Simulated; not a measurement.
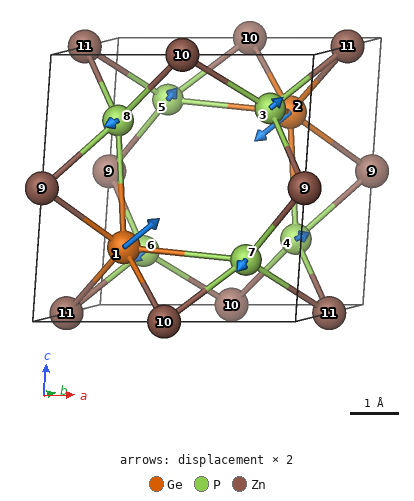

This is a relaxation of solid Zn3Ge2P6 (set up in R-3m) (coarse preliminary run). The starting structure is drawn; blue arrows show the displacements (the part carried along by the change of the cell is left out), magnified 2 times.

The picture is a ball-and-stick view of the cell of the calculation, seen from a free direction.

Case: 3 Zn put on empty site 2 of 1 host cells, relaxed.

All numbers below come from an electronic-structure code, DFT PBE+D3(BJ), scalar-relativistic, plane waves, PAW. Settings: plane-wave cutoff 420 eV; k-point mesh 3 × 3 × 3; occupations gaussian; smearing width 0.1 eV; no spin polarisation; cell and atoms relaxed; force threshold 0.0325 eV/Å; at most 70 steps.

**What happened in the run?**

The energy falls by 505 meV per atom in 16 accepted moves (18 points after the start). Largest force component: 1.4 eV/Å at the start, 0.0087 eV/Å at the end. The pressure goes from 20.05 to 0.04 GPa. The SCF was repeated twice at an unchanged geometry on a basis and grid sized afresh for the cell, which shifted the energy by 56.2 meV per atom at most. The largest moves relative to the cell, 0.54 Å, are those of Ge1 and Ge2. Ge1 goes along [1 1 1]. By element the largest moves are Ge 0.54 Å, P 0.19 Å. Zn stays in place. The drawn cell changes as follows: a = b = c 5.571 → 6.308 Å (+13.2 %), α 86.0° → 65.4°, β 86.0° → 65.4°, γ 86.0° → 65.4°; the volume changes by +15.5 %. Near-neighbour distances that change, for instance: P3–Zn11 2.320 → 3.147 Å, Ge1–Zn10 2.402 → 2.763 Å, Ge1–P6 2.657 → 2.424 Å, P3–Zn10 2.417 → 2.610 Å. Bond angles that change, for instance: Zn9–Ge2–Zn10 104.5° → 76.1°, Ge1–Zn10–P3 104.2° → 78.8°, Ge1–Zn10–P6 75.8° → 101.2°. The space group stays R-3m (No. 166).

Limits of the set-up: the k-point mesh may be coarse for a cell with partly filled bands.

Run time: the PBE+D3(BJ) cell relaxation behind this (11 atoms in its input) took 77 s of wall time on 2 threads of Arm Neoverse V1, with a peak memory of 0.58 GiB. Launch command: `dft run input.yaml --threads 2 --pin off --max-ram 5120MiB --backend cpu --events-out ev --progress --plain --runs-dir out`. The machine was shared with other jobs. The program was a development build.
